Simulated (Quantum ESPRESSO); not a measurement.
Relaxation of cell and atoms of AlP (part 4 of 4)

The same run, continued: AlP (F-43m, 2 atoms in the cell); Kohn-Sham DFT of a periodic cell, PBEsol, SG15 PBE 1.2, no spin polarisation (Quantum ESPRESSO 7.5); cutoff 1020.43 eV, 8×8×8 k-mesh, fermi-dirac of 0.05 eV. The structure derives from an entry of the Crystallography Open Database.

Geometry of the input (Å; fractional positions):
```
0.0000  2.7255  2.7255
2.7255  0.0000  2.7255
2.7255  2.7255  0.0000
P  0.7500  0.7500  0.7500
Al 0.0000  0.0000  0.0000
```

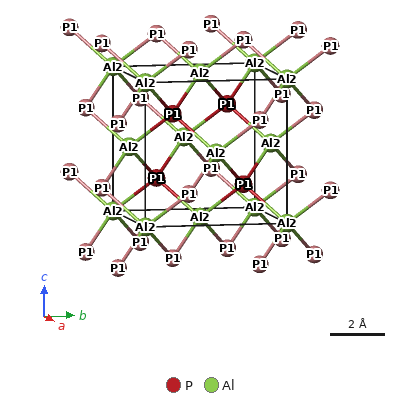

Fig. 1: The structure as given in the input (ball-and-stick view of the cell 4 times as large as that of the calculation, set on its symmetry axes, seen slightly off an axis; neighbours outside the cell are drawn fainter; atoms are numbered from 1 in the order of the input). An atom can appear more than once, as a periodic image.

Output, continued
```
          k = 0.4399 0.0880-0.0880 (  3039 PWs)   bands (ev):

   -96.0753 -57.5618 -57.5617 -57.5616  -3.9423   2.1435   4.2325   4.5829
     8.7848  10.0216  13.0972  13.5621  16.0733  17.1213

          k =-0.1759-0.5278 0.5278 (  3044 PWs)   bands (ev):

   -96.0753 -57.5619 -57.5617 -57.5617  -3.3986   1.2121   3.4546   4.5866
     8.8189  11.3497  12.9233  13.1864  16.8098  17.6670

          k =-0.0880-0.4399 0.4399 (  3046 PWs)   bands (ev):

   -96.0754 -57.5619 -57.5617 -57.5616  -3.3126   1.1077   3.0201   4.8536
     9.1529  12.1807  12.7767  13.7007  15.2569  15.4383

          k =-0.0000-0.3519 0.3519 (  3042 PWs)   bands (ev):

   -96.0753 -57.5618 -57.5617 -57.5616  -3.7854   1.7715   3.2872   5.2989
     9.8053  12.1216  12.2677  12.6203  13.7010  17.0898

          k = 0.5278-0.0000 0.0000 (  3054 PWs)   bands (ev):

   -96.0754 -57.5619 -57.5617 -57.5617  -3.5521   1.6037   4.2427   4.2427
     7.9733   8.8935  15.2245  15.2245  16.4225  17.5277

          k =-0.0880-0.6158 0.6158 (  3039 PWs)   bands (ev):

   -96.0753 -57.5619 -57.5617 -57.5617  -3.1357   1.0740   3.5336   4.1773
     8.0713   9.3211  15.2941  15.3725  17.3080  17.9532

          k = 0.0000-0.5278 0.5278 (  3044 PWs)   bands (ev):

   -96.0753 -57.5619 -57.5618 -57.5617  -3.0270   1.0890   2.6905   4.4011
     8.4568  11.1566  14.5158  14.7697  15.3534  15.8887

          k =-0.7038-0.0000 0.0000 (  3026 PWs)   bands (ev):

   -96.0753 -57.5619 -57.5617 -57.5617  -2.9963   0.8041   4.0289   4.0289
     7.5930   8.4965  17.0794  17.0794  17.9820  18.1570

          k = 0.3519 0.1759 0.0000 (  3028 PWs)   bands (ev):

   -96.0753 -57.5618 -57.5616 -57.5616  -4.2778   2.6178   4.2285   5.2234
     9.8973  10.8587  11.4856  12.8712  14.3885  16.8362

          k =-0.2639-0.4399 0.6158 (  3038 PWs)   bands (ev):

   -96.0753 -57.5618 -57.5617 -57.5616  -3.6777   1.5032   3.6578   4.8358
     9.9959  10.8292  12.0779  13.1621  15.5142  17.3613

          k =-0.1759-0.3519 0.5278 (  3052 PWs)   bands (ev):

   -96.0754 -57.5619 -57.5617 -57.5616  -3.3479   0.9402   3.5223   4.6468
     9.9952  10.5592  12.9470  13.7417  15.0273  17.4757

          k =-0.1759-0.5278 0.7038 (  3032 PWs)   bands (ev):

   -96.0753 -57.5618 -57.5617 -57.5617  -3.4466   1.5111   3.6174   4.1356
     9.0311   9.9491  12.9072  15.1691  16.2096  17.9764

          k =-0.0880-0.4399 0.6158 (  3056 PWs)   bands (ev):

   -96.0754 -57.5618 -57.5618 -57.5617  -3.0869   1.1616   2.9278   3.9654
     9.4265  11.2942  12.5390  14.4180  15.6087  18.0104

          k = 0.0000-0.3519 0.5278 (  3050 PWs)   bands (ev):

   -96.0754 -57.5618 -57.5618 -57.5617  -3.2119   1.2967   2.7731   4.2934
     9.8922  11.6606  12.2840  14.0002  15.1379  16.3846

          k =-0.7038 0.1759 0.0000 (  3044 PWs)   bands (ev):

   -96.0753 -57.5619 -57.5617 -57.5617  -2.9714   0.9701   3.4719   3.6158
     8.6847   9.6271  14.6818  15.0599  17.2402  18.0164

          k =-0.7038 0.3519 0.0000 (  3052 PWs)   bands (ev):

   -96.0754 -57.5618 -57.5618 -57.5617  -2.9459   1.1955   2.9435   3.2976
    10.3673  11.9969  12.1744  12.4025  17.3024  18.0155

     the Fermi energy is     6.8807 ev

!    total energy              =    -151.44997554 Ry
     estimated scf accuracy    <          1.7E-12 Ry
     smearing contrib. (-TS)   =      -0.00000000 Ry
     internal energy E=F+TS    =    -151.44997554 Ry

     The total energy is F=E-TS. E is the sum of the following terms:
     one-electron contribution =    -104.97173242 Ry
     hartree contribution      =      45.49500751 Ry
     xc contribution           =     -18.77116262 Ry
     ewald contribution        =     -73.20208801 Ry

     convergence has been achieved in   9 iterations

     Forces acting on atoms (cartesian axes, Ry/au):

     atom    1 type  1   force =    -0.00000000    0.00000000   -0.00000000
     atom    2 type  2   force =    -0.00000000    0.00000000   -0.00000000

     Total force =     0.000000     Total SCF correction =     0.000000

     Computing stress (Cartesian axis) and pressure

          total   stress  (Ry/bohr**3)                   (kbar)     P=        0.08
   0.00000054  -0.00000000  -0.00000000            0.08       -0.00       -0.00
   0.00000000   0.00000054  -0.00000000            0.00        0.08       -0.00
  -0.00000000  -0.00000000   0.00000054           -0.00       -0.00        0.08

=------------------------------------------------------------------------------=
   JOB DONE.
=------------------------------------------------------------------------------=
```

Summary

- outcome: converged
- space group (tolerance 0.01 Å): F-43m (216)
- electrons treated: 16
- free energy: −2060.5819 eV
- Fermi energy: 6.881 eV
- gap on the k-point mesh: 1.44 eV
- pressure: 0.01 GPa
- final volume: 41.07 Å³
- largest force (length of the vector) at the end: under 0.001 eV/Å
- final cell: a = 3.873 Å, b = 3.873 Å, c = 3.873 Å, α = 60.00°, β = 60.00°, γ = 60.00°
- hardware: 1 thread of Arm Neoverse V2, 24 GiB of memory available, shared host
- wall time: 70 s
- peak memory: 0.07 GiB

Notes

Further notes kept with the run: potentials made for another functional. Points of doubt noted for this run: potentials made for another functional.
